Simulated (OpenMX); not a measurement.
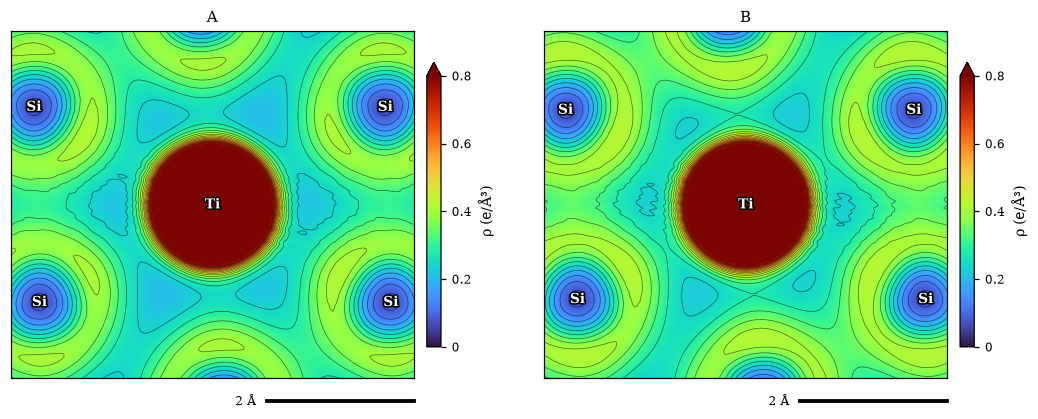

TiSi₂. The valence charge density (pseudo) of two cells that differ in size and shape, on the (11̄0) plane of each (indices in the axes of the calculation cell), at one length scale and on one colour scale; one has 13.6 and the other 14.7 Å³ an atom.

Space group Immm; a cell that goes back to a database of computed crystals (as listed there, or changed since), not necessarily the ambient phase.

Computed with Kohn-Sham DFT of a periodic cell, PBE, OpenMX 2013 PBE set (OpenMX).

The larger cell:

```
CELL_PARAMETERS angstrom
-1.50233 1.74637 4.21208
1.50233 -1.74637 4.21208
1.50233 1.74637 -4.21208
ATOMIC_POSITIONS crystal
Ti 0.00000 0.00000 0.00000
Si 0.67008 0.67008 0.00000
Si 0.32992 0.32992 0.00000
```

The smaller cell: a = 4.758 Å, b = 4.758 Å, c = 4.758 Å, α = 144.68°, β = 138.70°, γ = 55.44°.

> Which is the denser cell? Describe the effect of the change.

Panel B is the smaller cell, by 8 % in volume. From the larger cell to the smaller, the shortest Ti–Si contact goes from 2.71 to 2.64 Å, and the density at its midpoint from 0.26 to 0.28 e/Å³; the pressure goes from −3.5 to 8 GPa.

Timing: two timed runs behind this (PBE band structure; inputs of 3 atoms) took 1.9 min of wall time each, on one thread of Arm Neoverse V1. Launch command: `openmx TiSi2.dat -nt 1 > TiSi2.std`. The hosts were shared with other jobs, which can slow a run.
